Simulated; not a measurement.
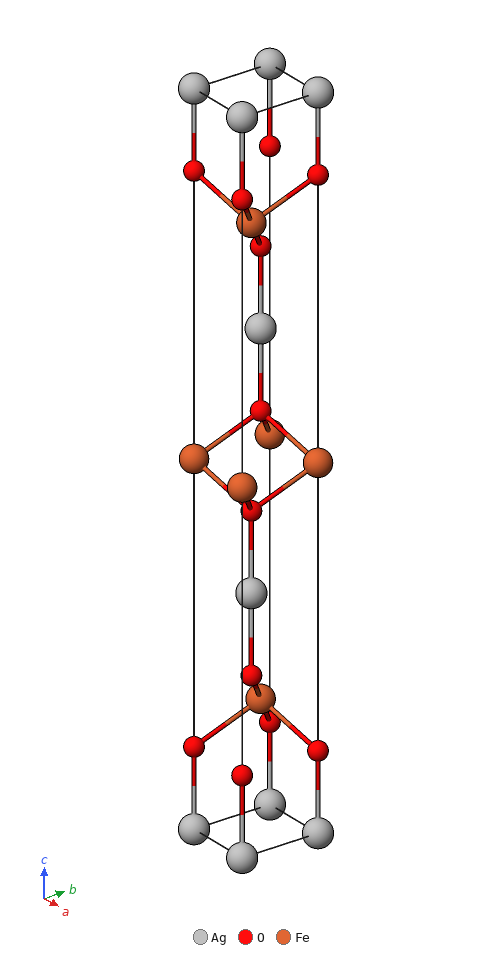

Shown here is a ball-and-stick view of the crystal, taken slightly off an axis. One conventional unit cell is outlined, and atoms on its boundary appear in each equivalent place.

Lattice parameters: a = 3.044 Å, b = 3.044 Å, c = 18.619 Å, α = 90.00°, β = 90.00°, γ = 120.00°.

Sticks mark Ag–O up to 2.61 Å, Fe–O up to 2.57 Å (cut-off distances).

Question: Which compound is drawn?

Answer: FeAgO2. The cell holds 3 Fe, 3 Ag, 6 O, counting shared atoms by their share.

Question: Which crystal system and lattice type is this?

Answer: Rhombohedral (trigonal R) lattice; the crystal system is trigonal.

Question: Space group?

Answer: R-3m (No. 166), with Ag on 3a, O on 6c and Fe on 3b.

Question: To which structure type does it belong?

Answer: Delafossite (3R) type.

The geometry is that of a structure as deposited in the Crystallography Open Database, scaled to 100.5 % of the listed volume, without relaxation. It was run through an electronic-structure code as a DFT input.

Cost: the run behind this (8 atoms in its input) took 2.4 min of wall time on one thread (processor not recorded). The program was a development build.
